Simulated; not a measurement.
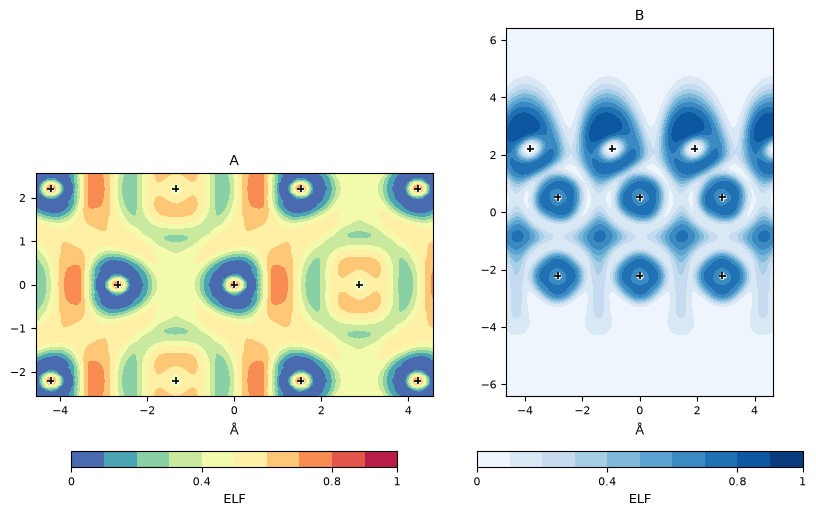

The ELF of 2 systems, each on a plane through atoms (crosses mark nuclei in the plane).

These are results of DFT PBEsol, scalar-relativistic, plane waves, PAW, not measurements.

System 1: Al2Ru, the (110) plane of the conventional cell. Space group I4/mmm; a cell that goes back to a database of computed crystals (as listed there, or changed since), not necessarily the ambient phase; computed without spin polarisation; PAW files of the earlier set (soft_1).

System 2: Ti4C (slab), the (010) plane of the calculation cell, a cut from vacuum to vacuum. A point of a scan over the structure, not its minimum; not relaxed (largest force 1.9 eV/Å); computed without spin polarisation; PAW files of the earlier set (soft_1).

Q: Which map belongs to which system?

A: Panel A is system 1, Al2Ru: the plane holds Al and Ru. Al–Ru (2.58 Å): the ELF is about 0.40 at the midpoint. Panel B is system 2, Ti4C: the plane holds Ti and C. Ti–C (1.94 Å): the ELF peaks at about 0.80 in the valence shell of C, 0.6 Å from its nucleus, and is about 0.30 at the midpoint.

Wall-clock times: PBEsol cell relaxation (3 atoms), 16 s on 4 threads; PBEsol relaxation (5 atoms), 74 s on one thread. They ran on Arm Neoverse V2. This isn't a like-for-like benchmark. The hosts were shared, so the times are rough. The program was a development build.
